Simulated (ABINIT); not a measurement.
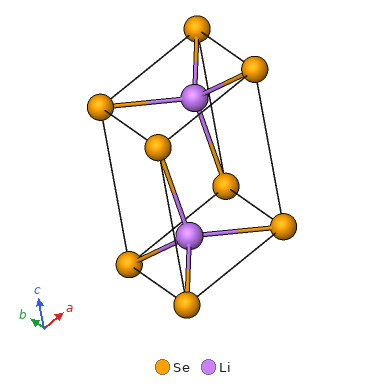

System: Li₂Se, space group Fm-3m (No. 225). The picture shows the cell.

Structure:
```
CELL_PARAMETERS angstrom
0.00000 3.00250 3.00250
3.00250 0.00000 3.00250
3.00250 3.00250 0.00000
ATOMIC_POSITIONS crystal
Se 0.00000 0.00000 0.00000
Li 0.75000 0.75000 0.75000
Li 0.25000 0.25000 0.25000
```

Method: Born effective charges by linear response at the zone centre, in units of the proton charge, Cartesian axes of the given cell; plane-wave DFT, no spin polarisation (ABINIT 10.8.3). Level: PBE.

- k mesh: 4×4×4
- occupations: fixed
- potentials: PseudoDojo NC SR PBE v0.4.1 standard
- wave cutoff: 1088 eV
- program settings: cutoff over hint 0.93

What does the calculation give for the mean Born effective charge of each atom? The cases: Se; Li 1; Li 2.

The largest in size is that of Se, −1.92 e, and the charges add up to 0.00 e. The charges are isotropic.

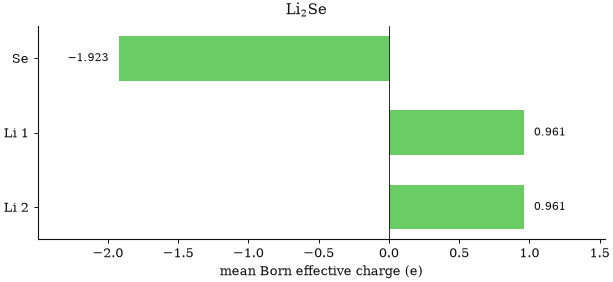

Keep in mind: shifted mesh, misses the zone centre.

Timing: the ABINIT run behind this (3 atoms in its input) took 11 min of wall time on one thread of Arm Neoverse V1. The host was shared with other jobs, which can slow a run.
